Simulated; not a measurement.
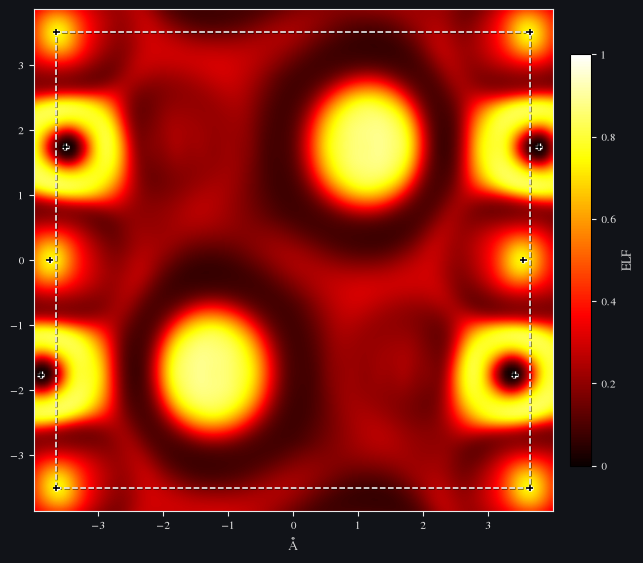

The ELF on a plane through atoms (crosses mark nuclei in the plane).

These are results of DFT PBEsol, scalar-relativistic, plane waves, PAW, not measurements.

Candidates:
A. Ba₂Ni₃N₂, a = 7.28 Å, b = 10.28 Å, c = 7.02 Å, α = 90.00°, β = 90.00°, γ = 90.00°. Space group Aea2; a cell that goes back to a database of computed crystals (as listed there, or changed since), not necessarily the ambient phase; computed without spin polarisation.
B. MgF₂, a = 4.60 Å, b = 4.60 Å, c = 3.05 Å, α = 90.00°, β = 90.00°, γ = 90.00°. Space group P4₂/mnm; changed on purpose from its base cell (volume × 0.98, shape and atoms relaxed); computed pressure about 2 GPa in this cell.
C. Zr₅Ge₃, a = 8.01 Å, b = 8.01 Å, c = 5.56 Å, α = 90.00°, β = 90.00°, γ = 120.00°. Space group P6₃/mcm; a cell that goes back to a database of computed crystals (as listed there, or changed since), not necessarily the ambient phase.

**Which candidate gave the map?**

Candidate A: Ba₂Ni₃N₂ on the (010) plane of the conventional cell, which holds Ni and N. Ni–N (1.76 Å): the ELF peaks at about 0.80 in the valence shell of N, 0.6 Å from its nucleus, and is about 0.30 at the midpoint.

Wall time of the runs: PBEsol fixed-volume relaxation (6 atoms), 6.2 s on 4 threads of Arm Neoverse V1; PBEsol single point (16 atoms), 95 s on 4 threads of Arm Neoverse V2; PBEsol cell relaxation (14 atoms), 5.8 min on 8 threads of Arm Neoverse V2. Each time covers all that its run computed. The hosts were shared, so the times are rough. The program was a development build.
